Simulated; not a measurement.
System: YVO4.

Input file:

```
crystal:
  lattice:
    - [-3.672857783, 3.672857783, 3.2046246572]
    - [3.672857783, -3.672857783, 3.2046246572]
    - [3.672857783, 3.672857783, -3.2046246572]
  atoms:
    - { symbol: "Y", position: [0.0, 0.0, 0.0] }
    - { symbol: "Y", position: [0.75, 0.25, 0.5] }
    - { symbol: V, position: [0.5, 0.5, 0.0] }
    - { symbol: V, position: [0.25, 0.75, 0.5] }
    - { symbol: O, position: [0.5086468325, 0.3262585742, 0.1823882583] }
    - { symbol: O, position: [0.0762585742, 0.3938703159, 0.3176117417] }
    - { symbol: O, position: [0.1438703159, 0.3262585742, 0.8176117417] }
    - { symbol: O, position: [0.0762585742, 0.7586468325, 0.6823882583] }
    - { symbol: O, position: [0.2413531675, 0.9237414258, 0.3176117417] }
    - { symbol: O, position: [0.6737414258, 0.4913531675, 0.8176117417] }
    - { symbol: O, position: [0.6061296841, 0.9237414258, 0.6823882583] }
    - { symbol: O, position: [0.6737414258, 0.8561296841, 0.1823882583] }
basis:
  ecutwfc: 420
kpoints:
  mp_grid: { grid: [6, 6, 6] }
hamiltonian:
  xc: pbe
scf:
  occupations: { method: gaussian, width: 0.02 }
output:
  forces: true
  stress: true
  eigenvalues: true
  write_density: true
  write_potential: true
  elf: true
  volumetric_format: npy
relax:
  adjacent_minimum: "off"
  f_tol: 0.01
  max_steps: 30
  cell: { stress_tol: 0.1, fix: [volume] }
```

Launched as:

```sh
dft run input.yaml --threads 4 --pin off --max-ram 10240MiB --backend cpu --events-out ev --progress --plain --runs-dir out
```

Below, planes, directions and counts refer to the conventional cell (a = 7.37 Å, b = 7.37 Å, c = 6.37 Å, α = 90.00°, β = 90.00°, γ = 90.00°).

The fields are those of the relaxed geometry.

Space group I4₁/amd; changed on purpose from its base cell (volume × 1.06, shape and atoms relaxed); computed pressure about −6 GPa in this cell; computed without spin polarisation.

These are results of an electronic-structure code, DFT PBE, scalar-relativistic, plane waves, PAW, not measurements.

### Predict the valence pseudo-density and electron localisation function between the atoms.

V–O (1.73 Å): the density is about 1.3 e/Å³ at the midpoint; the ELF peaks at about 0.80 in the valence shell of O, 0.5 Å from its nucleus, and is about 0.30 at the midpoint (no shared electron pair shows on this line).
Y–O (2.40 Å): ρ at the midpoint is about 0.31 e/Å³; the ELF is about 0.10 at the midpoint (an ionic contact with no shared pair).
Y–O (2.47 Å): ρ is about 0.28 e/Å³ halfway; the ELF is about 0.10 at the midpoint (a largely ionic contact).

### Metal or insulator at this level of theory?

It is gapped, with a Kohn–Sham gap of 2.9 eV on the k-point mesh, an upper bound to the gap of this method.

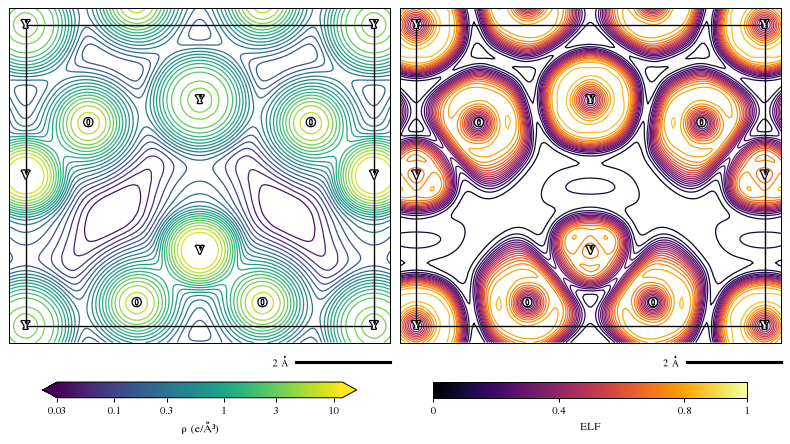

Computed valence pseudo-density and electron localisation function on the (010) plane of the conventional cell, in this order. 

Cost: a run of the PBE fixed-volume relaxation behind this (12 atoms in its input) took 16 s (wall time) on 4 threads of Intel Xeon Platinum 8488C (Sapphire Rapids), with a peak memory of 0.81 GiB. The host was shared with other jobs. The program was a development build.
